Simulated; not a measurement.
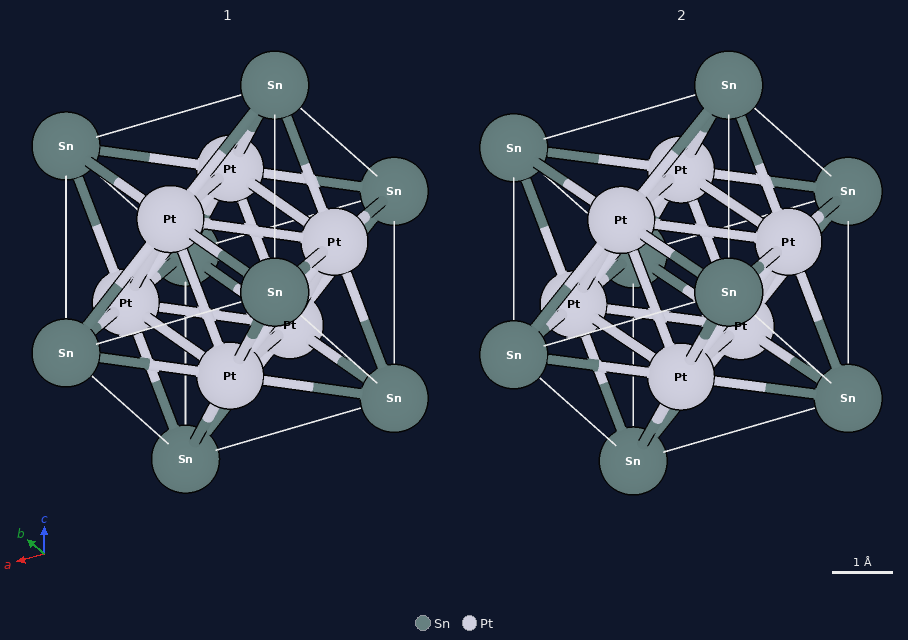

Two geometries of solid SnPt$_{3}$ (built on the SnPt3-type type): one is the relaxed structure, the other was perturbed away from it. Style: ball-and-stick. Shown: the cell of the calculation, from a free direction.

The calculation used an electronic-structure code, DFT r2SCAN, scalar-relativistic, plane waves, PAW. (plane-wave cutoff 500 eV; k-point mesh 8 × 8 × 8; occupations gaussian; smearing width 0.05 eV; no spin polarisation)

Which one is perturbed?

Structure 2 is the perturbed one. The cell is strained by +3.0 % along a and none across it (volume +3.0 %), the atoms keeping their fractional coordinates. No relaxation follows. Energy change: +13.3 meV per atom. Pressure: 0.0 GPa before, −5.9 GPa after. The principal stresses (compression positive) are −8.3 GPa along a and −4.8 GPa across it. All forces vanish by symmetry. Some distances before and after: Pt–Sn 2.846 → 2.846 to 2.889 Å, Pt–Pt 2.846 → 2.846 to 2.889 Å. The space group (tolerance 0.01 Å) goes from Pm-3m (No. 221) to P4/mmm (No. 123).

Timing: of two timed runs behind this (r2SCAN single point; inputs of 4 atoms), the shorter took 1.4 s of wall time and the longer 2.4 s, on 4 threads of AMD EPYC 9R45 (Zen 5). The hosts were shared, so the times are rough. The program was a development build.
